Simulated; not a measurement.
## A series of single points on TaRu

System: TaRu (P4mm, 2 atoms in the cell).
Method: DFT r2SCAN, scalar-relativistic, plane waves, PAW, no spin polarisation.

The 6 runs differ only in the geometry, by a shift of atoms along one path in a fixed cell. The shift s is measured from run 4: Ta1 moves along the Cartesian direction (0.00, 0.00, −1.00). The structure derives from an entry of the Crystallography Open Database.

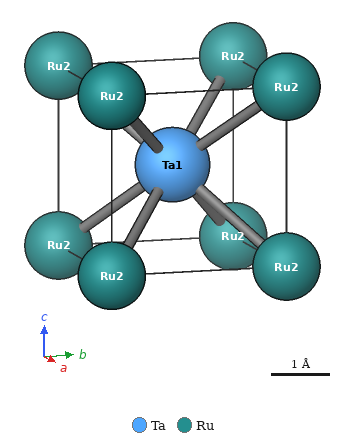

Figure 1. The structure of run 4 (ball-and-stick view of the cell of the calculation, seen slightly off an axis; atoms are numbered from 1 in the order of the input). An atom can appear more than once, as a periodic image.

**Input of run 4**
```yaml
crystal:
  lattice:
    - [3.187, 0.0, 0.0]
    - [0.0, 3.187, 0.0]
    - [0.0, 0.0, 3.187]
  atoms:
    - { symbol: Ta, position: [0.5, 0.5, 0.5078443677] }
    - { symbol: Ru, position: [0.0, 0.0, 0.0] }
basis:
  ecutwfc: 500
kpoints:
  mp_grid: { grid: [16, 16, 16] }
hamiltonian:
  xc: r2scan
scf:
  occupations: { method: gaussian, width: 0.15 }
output:
  forces: true
  stress: true
  eigenvalues: true
```

Command:
```bash
dft run input.yaml --threads 1 --pin off --max-ram 2560MiB --backend cpu --events-out ev --progress --plain --runs-dir out
```

Run 2 differs from it as follows:
```diff
-    - { symbol: Ta, position: [0.5, 0.5, 0.5078443677] }
+    - { symbol: Ta, position: [0.5, 0.5, 0.5235331032] }
```

**Results, with one run withheld**

```tsv
run	shift s of Ta1 (Å)	free energy per atom, from the lowest run given (meV)	pressure (GPa)	force along the path (eV/Å)
1	−0.0625	7.28	−7.08	0.345
2	−0.0500	?	?	?
3	−0.0375	3.61	−7.34	0.243
4	0.0000	0.45	−7.56	0.096
5	0.0125	0.00	−7.59	0.048
6	0.0750	2.25	−7.43	−0.193
```

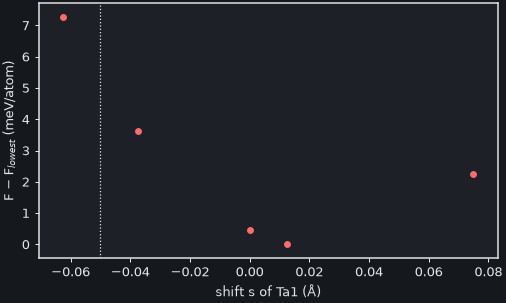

Figure 2. Free energy per atom of the runs given; the dotted line marks run 2.

Fit the runs given and predict run 2.

A cubic polynomial in the coordinate, fitted to the 5 runs given, misses them by under 0.01 meV per atom. With x = s + 0.0025, it reads F = 0.57121 − 52.458 x + 974.82 x² − 238.19 x³ (meV per atom). At run 2 it gives 5.29 meV per atom, and the run itself gives 5.29. The slope of the fit gives a force −dF/ds of 0.293 eV/Å along the path (summed over the atoms that move), and the printed forces give 0.293 eV/Å. The fit has its minimum at s = 0.0247 Å.

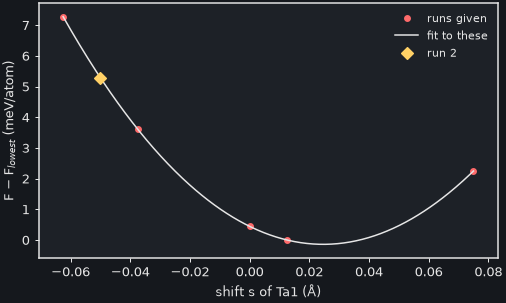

Figure 3. The fit and the withheld run.

**Output, shortened to warnings, some set-up lines, iterations and results (run 2)**
```
Basis set: ecut = 500 eV, 799 PW (Γ), exchange–correlation on 96×96×96 points (64 copies of the dense FFT grid, shifted against one another)
Symmetry: 8 space group operations
k-points: 405 of 4096 (time reversal used)
Initial density: superposition of atomic densities (neutral atoms: chi_scale 0, normalization atom), corrected by the library's trained network
[...]
SCF iter   1: F=—  HF=-15835.618336 eV  |F-HF|=—  |Δ(HF+E_count)|=         —  Δρ=9.15e-3  dr2=9.68e-3  dr2_τ=3.04e-2  ethr=1.77e-3  ⟨swp⟩=4.9  Hψ=33136  notcnv=0
SCF iter   2: F=—  HF=-15835.635814 eV  |F-HF|=—  |Δ(HF+E_count)|=   1.75e-2  Δρ=5.50e-3  dr2=9.65e-3  dr2_τ=6.72e-4  ethr=3.34e-5  ⟨swp⟩=2.1  Hψ=16456  notcnv=0
SCF iter   3: F=—  HF=-15835.641483 eV  |F-HF|=—  |Δ(HF+E_count)|=   5.67e-3  Δρ=1.07e-2  dr2=5.77e-2  dr2_τ=4.85e-3  ethr=3.33e-5  ⟨swp⟩=2.0  Hψ=10487  notcnv=0  recentre
SCF iter   4: F=—  HF=-15835.635703 eV  |F-HF|=—  |Δ(HF+E_count)|=   5.78e-3  Δρ=2.95e-3  dr2=8.32e-4  dr2_τ=1.06e-4  ethr=3.33e-5  ⟨swp⟩=2.0  Hψ=10374  notcnv=0
SCF iter   5: F=—  HF=-15835.636128 eV  |F-HF|=—  |Δ(HF+E_count)|=   4.24e-4  Δρ=4.12e-4  dr2=7.23e-5  dr2_τ=5.16e-6  ethr=2.87e-6  ⟨swp⟩=2.7  Hψ=13670  notcnv=0
SCF iter   6: F=—  HF=-15835.636140 eV  |F-HF|=—  |Δ(HF+E_count)|=   1.20e-5  Δρ=1.34e-4  dr2=9.66e-6  dr2_τ=4.65e-7  ethr=2.49e-7  ⟨swp⟩=1.0  Hψ=7686  notcnv=0
SCF iter   7: F=—  HF=-15835.636139 eV  |F-HF|=—  |Δ(HF+E_count)|=   4.08e-7  Δρ=1.86e-5  dr2=1.16e-7  dr2_τ=1.53e-8  ethr=3.33e-8  ⟨swp⟩=1.1  Hψ=7813  notcnv=0
SCF iter   8: F=-15835.636139 eV  HF=-15835.636139 eV  |F-HF|=5.51e-8  |Δ(HF+E_count)|=   2.43e-8  Δρ=1.03e-5  dr2=6.47e-8  dr2_τ=3.82e-9  ethr=3.45e-10  ⟨swp⟩=4.9  Hψ=26486  …
SCF 1 converged in 8 iterations: F = -15835.636139 eV  dr2 = 6.47e-8
SCF converged after 8 iterations
Free energy (F): -15835.636139 eV
Harris-Foulkes:  -15835.636139 eV  (|F-HF|=5.51e-8)
Internal energy: -15835.600588 eV  (E = F + TS)
E sigma→0 (E₀):  -15835.618363 eV
Entropy (-TS):   -0.035552 eV (-17.776 meV/atom)
Fermi energy:    21.077489 eV
--- Per-component energies (eV) ---
  E_band       = -216.666724
  E_kinetic    = 879.310722
  E_local      = -1962.524578  (includes V_loc(G=0)·N_el)
  E_nonlocal   = 357.104817
  E_hartree    = 658.230388
  E_xc         = -388.216019
  E_vxc        = -488.318472  (∫ρ·V_xc dr)
  E_paw        = -11901.705963  (= ΣΔE_a)
  E_vpaw       = -348.692088  (= ΣTr[D̂ρ^β])
  E_aug_tail   = 0.000167  (compensation charges beyond the density's cutoff)
  E_vtau       = 29.985582  (kinetic-family band-sum trace: ∫τ·v_τ [+ j·A + Jᵃ·Aᵃ] dr)
  E_ewald      = -3476.732886
  E_core_change = -1.067236  (= ΣΔE_core)
  E_smearing   = -0.035552  (= −TS)
  E_closure    = -0.000000  (closes the sum)
  Σ components = -15835.636139   (vs F -15835.636139, Δ=0.00e0)
--- Forces (eV/Å), atoms counted from 1 ---
  atom   1  Ta     0.00000000     0.00000000    -0.29307990
  atom   2  Ru    -0.00000000     0.00000000     0.29308391
  max |Σ_I F_I| component: 4.01e-6 eV/Å
--- Stress (GPa, compression-positive) ---
       -7.021819       0.000000       0.000000
        0.000000      -7.021819       0.000000
        0.000000       0.000000      -7.611367
  P = ⅓ Tr σ = -7.2183 GPa (-72.183 kbar)
```

Notes: Spin–orbit coupling is left out, which matters for Ta.

Timing: 6 timed runs behind this (r2SCAN single point; inputs of 2 atoms) took 73 to 96 s of wall time each (median 93 s), on one thread of Intel Xeon at 2.5 GHz (Skylake/Cascade Lake). The hosts were shared, and the program was a development build.
